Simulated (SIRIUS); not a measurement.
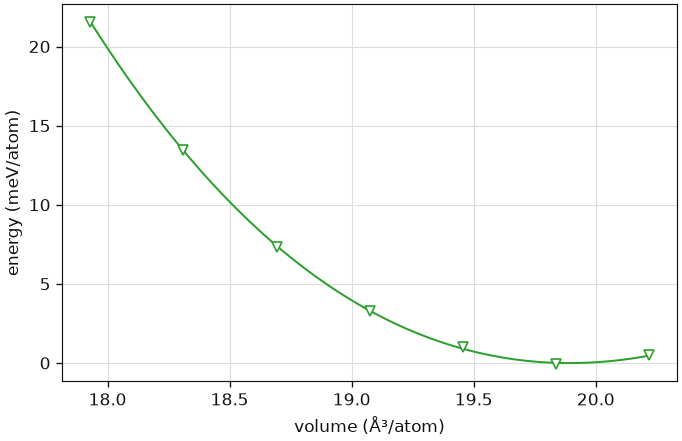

The figure shows the energy against volume for KF, space group Fm-3m (No. 225).

Starting cell:
```cif
data_structure
_symmetry_space_group_name_H-M 'P 1'
_symmetry_Int_Tables_number 1
_cell_length_a 3.7786
_cell_length_b 3.7786
_cell_length_c 3.7786
_cell_angle_alpha 60.000
_cell_angle_beta 60.000
_cell_angle_gamma 60.000
_cell_volume 38.15
loop_
_atom_site_label
_atom_site_type_symbol
_atom_site_fract_x
_atom_site_fract_y
_atom_site_fract_z
_atom_site_occupancy
K1 K 0.00000 0.00000 0.00000 1
F1 F 0.50000 0.50000 0.50000 1
```

Calculation (SIRIUS 7.12.0): all-electron LAPW DFT, no spin polarisation; energies at scaled volumes of the given cell, shape and fractions fixed, counted from the fit's minimum, third-order Birch-Murnaghan fit. Level: PBE.

```json
{"setting": "k mesh", "value": "9×9×9"}
{"setting": "occupations", "value": "Fermi–Dirac"}
{"setting": "smearing width", "value": "0.05 eV"}
{"setting": "potentials", "value": "all electron FP LAPW"}
{"setting": "program settings", "value": "basis apw+lo standard, gk cutoff 4.48 1/bohr, pw cutoff 23 1/bohr"}
```

This calculation gives: equilibrium volume 19.89 Å³/atom and bulk modulus 29.0 GPa.

Now the level changes from PBE to PBEsol. What happens?

The equilibrium volume falls from 19.89 to 18.66 Å³/atom (−6.2 %) and the bulk modulus rises from 29.0 to 33.4 GPa (+15 %).

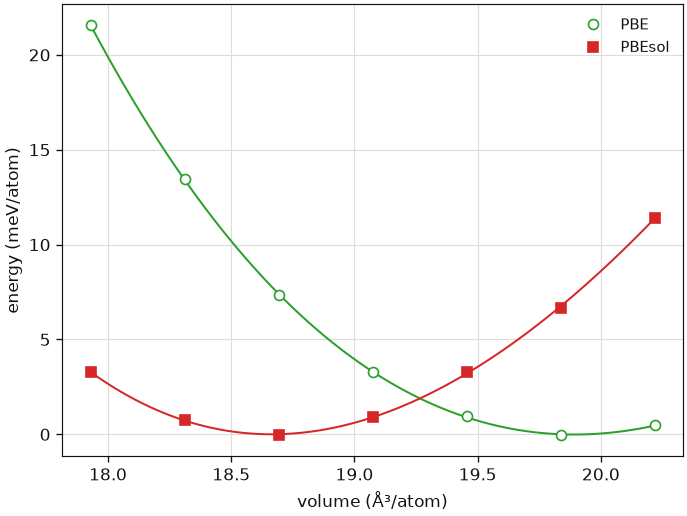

The two results together.

V0 and the bulk modulus come from third-order Birch–Murnaghan fits.

Wall time of the runs with 2 atoms in the input: PBE equation of state, 12 min on one thread of Arm Neoverse V1; PBEsol equation of state, 19 min on one thread of AMD EPYC 7571. Each time covers all that its run computed. The hosts were shared with other jobs.
